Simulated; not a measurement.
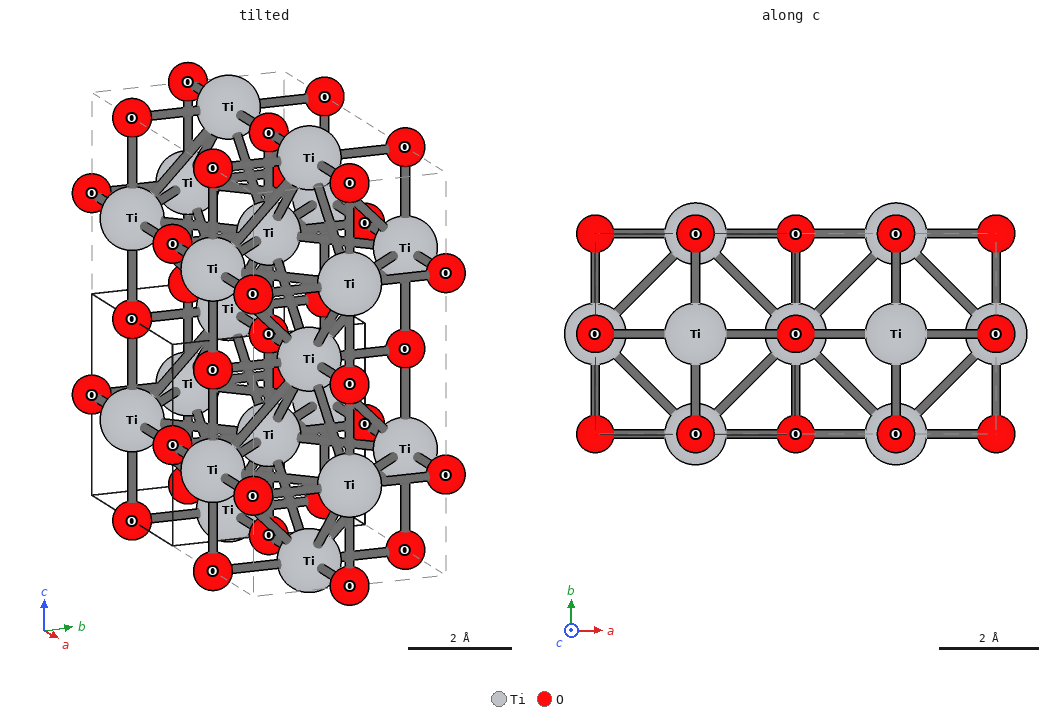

The figure gives a ball-and-stick picture of the atoms, viewed slightly off an axis and along the c axis. A 2×1×2 array of cells is drawn; the conventional unit cell has the solid edges.

Composition: TiO. The structure has Pm-3m (No. 221) symmetry and a primitive cubic lattice. In the cell are 3 Ti, 3 O, which makes 3 formula units. Each Ti has eight Ti and four O (about 2.9 Å to Ti, 2.0 Å to O). The O atoms are each bonded to four Ti in a square planar arrangement at about 2.0 Å. The bonds build a three-dimensional framework.

Provenance: a structure listed in the Materials Project. The geometry was optimised with DFT r2SCAN, scalar-relativistic, plane waves, PAW.

Time and hardware: the r2SCAN cell relaxation behind this took 11 min of wall time on one thread of Intel Xeon at 2.5 GHz (Skylake/Cascade Lake). Shared host; development build.
